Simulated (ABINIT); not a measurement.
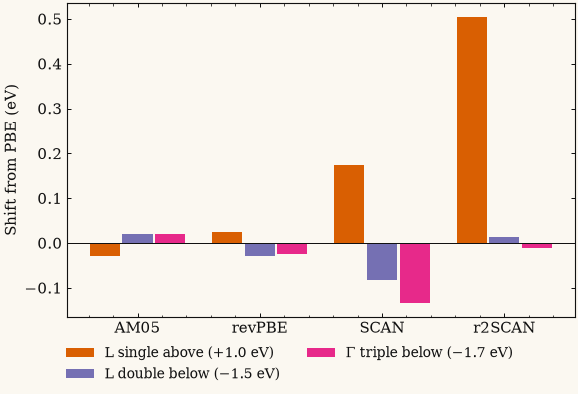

Levels near the Fermi level of rocksalt InTe, space group Fm-3m (No. 225), 2 atoms in the primitive cell (cubic a = 6.160 Å), a metal, by five methods on one cell, as shifts from PBE. Each level is counted from the Fermi level of its run and named by k point, degeneracy (spin aside) and side; the legend gives its PBE energy.

> Which method departs most from PBE, and how?

r2SCAN: it moves L single above by +0.50 eV, L double below by +0.01 eV and Γ triple below by −0.01 eV. At these levels the other methods stay within 0.18 eV of PBE.

| method | L single above (eV) | L double below (eV) | Γ triple below (eV) |
| --- | --- | --- | --- |
| AM05 | 0.99 | −1.46 | −1.72 |
| PBE | 1.02 | −1.48 | −1.73 |
| revPBE | 1.05 | −1.51 | −1.76 |
| SCAN | 1.20 | −1.56 | −1.87 |
| r2SCAN | 1.53 | −1.46 | −1.75 |

Settings. AM05: JTH PAW PBE v2.0, 8×8×8 k mesh, 463 eV cutoff, Fermi-Dirac smearing of 0.05 eV (ABINIT). PBE: JTH PAW PBE v2.0, 8×8×8 k mesh, 463 eV cutoff, Fermi-Dirac smearing of 0.05 eV (ABINIT). revPBE: JTH PAW PBE v2.0, 8×8×8 k mesh, 463 eV cutoff, Fermi-Dirac smearing of 0.05 eV (ABINIT). SCAN: JTH PAW PBE v2.0, 8×8×8 k mesh, 544 eV cutoff, Fermi-Dirac smearing of 0.05 eV (ABINIT 10.8.3 (patched build)). r2SCAN: JTH PAW PBE v2.0, 6×6×6 k mesh, 544 eV cutoff, Fermi-Dirac smearing of 0.05 eV (ABINIT 10.8.3 (patched build)). No run carries moments or holds spin-orbit coupling.

Spin-orbit coupling is left out, which matters for Te and In. The usual form of InTe is tetragonal (TlSe-type). AM05, revPBE, SCAN and r2SCAN: the PAW data sets were made with another functional. r2SCAN: the k mesh is thin for a metal, so its Fermi level is uncertain by some hundredths of an eV. The meshes or smearings differ, which moves the Fermi levels by some hundredths of an eV or more.

Wall times with 2 atoms in the input: r2SCAN single point, 51 s; PBE band structure, 67 s; revPBE band structure, 85 s; AM05 band structure, 90 s; SCAN band structure, 6 min. They ran on one thread of Arm Neoverse V1 or Arm Neoverse V2. Launch command: `abinit run.abi > log 2>&1`. Each time covers all that its run computed. The hosts were shared, so the times are rough.
